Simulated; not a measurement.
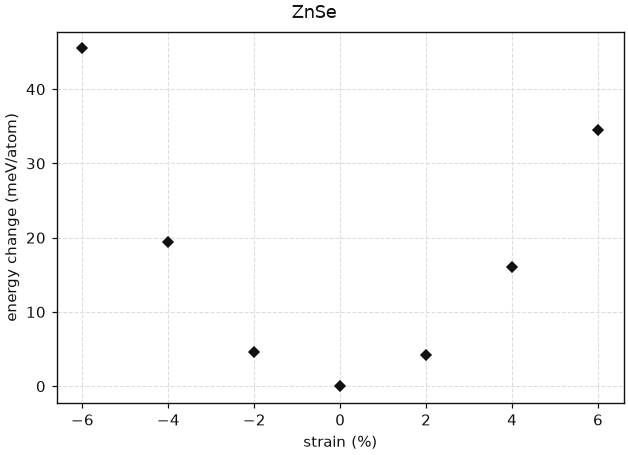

Plotted: energy change against strain for ZnSe, space group F-43m (No. 216).

Structure:
```yaml
crystal:
  lattice:
    - [2.81662, 2.81662, 0.00000]
    - [-2.81662, 2.81662, 0.00000]
    - [0.00000, 0.00000, 5.63325]
  atoms:
    - { symbol: Zn, position: [0.00000, 0.00000, 0.00000] }
    - { symbol: Zn, position: [0.50000, 0.50000, 0.50000] }
    - { symbol: Se, position: [0.50000, 0.00000, 0.25000] }
    - { symbol: Se, position: [0.00000, 0.50000, 0.75000] }
```

How it was computed, with an electronic-structure code: energy, stress and cell of a relaxed crystal along a series of strains, atoms and what the cell freedom names relaxed within the symmetry; plane waves with PAW datasets, Γ-centred k mesh; energies extrapolated to zero smearing. Level: PBEsol, no spin polarisation.

```json
{"setting": "wave cutoff", "value": "420 eV"}
{"setting": "k mesh", "value": "8×8×6"}
{"setting": "occupations", "value": "Gaussian"}
{"setting": "smearing width", "value": "0.02 eV"}
{"setting": "strain kind", "value": "biaxial in the ab plane"}
{"setting": "cell freedom", "value": "length and tilt of c free"}
```

From this curve and the settings, what does the calculation give for the band gap, volume change and c/a at the same points?

The band gap stays open and runs from 1.184 eV at strain −6 % to 0.784 eV at 6 %, with its largest value, 1.241 eV, at −2 %. The volume change rises from −5.55 % at strain −6 % to 3.86 % at 6 %. The c/a falls from 1.6083 at strain −6 % to 1.2332 at 6 %.

| strain (%) | band gap (eV) | volume change (%) | c/a |
| --- | --- | --- | --- |
| −6 | 1.184 | −5.55 | 1.6083 |
| −4 | 1.224 | −3.56 | 1.5416 |
| −2 | 1.241 | −1.71 | 1.4770 |
| 0 | 1.239 | 0.00 | 1.4142 |
| 2 | 1.074 | 1.51 | 1.3528 |
| 4 | 0.923 | 2.80 | 1.2924 |
| 6 | 0.784 | 3.86 | 1.2332 |

Wall-clock times with 4 atoms in the input: PBEsol single point, 9 s; PBEsol cell relaxation (6 runs), 39 to 54 s each. They ran on one thread of Intel Xeon 6975P-C (Granite Rapids). Launch command: `dft run input.yaml --threads 1 --pin off --max-ram 2560MiB --backend cpu --events-out ev --progress --plain --runs-dir out`. The times give a sense of scale, and aren't a controlled comparison. The hosts were shared with other jobs. The program was a development build.
